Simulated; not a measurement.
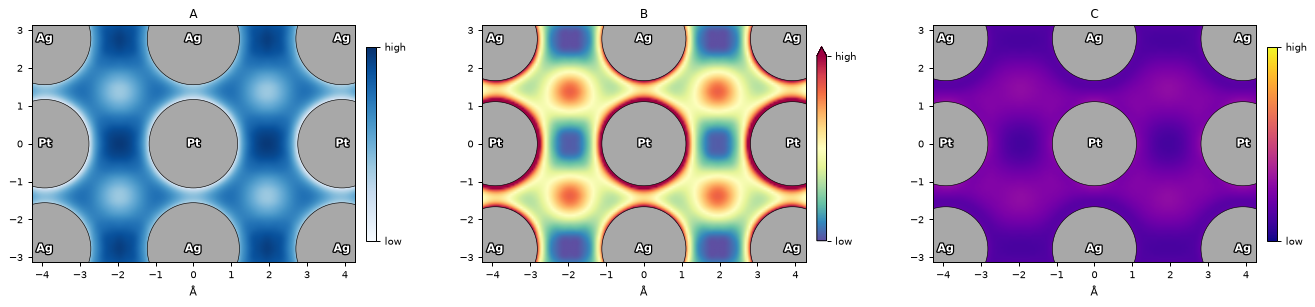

AgPt$_{3}$: 3 fields on the (101) plane of the conventional cell, with unlabelled colour scales. Grey discs cover the atomic cores.

Space group Pm-3m; computed pressure about 8 GPa in this cell.

All numbers below come from Kohn-Sham DFT of a periodic cell, r2SCAN, built-in PAW.

Which field does each panel show? The fields are: electron localisation function, electrostatic potential energy of an electron and valence pseudo-density.

Answer. Panel A: electrostatic potential energy of an electron (low next to the atoms, rising into the space between them). Panel B: valence pseudo-density. Panel C: electron localisation function. From the grid: Ag–Pt (2.78 Å): the density is about 0.31 e/Å³ at the midpoint; the ELF is about 0.20 at the midpoint (no localised pair shows between them).

Cost: a run of the r2SCAN single point behind this (4 atoms in its input) took 5.4 s of wall time on 2 threads of Arm Neoverse V1, with a peak memory of 0.48 GiB. The host was shared, and the program was a development build.
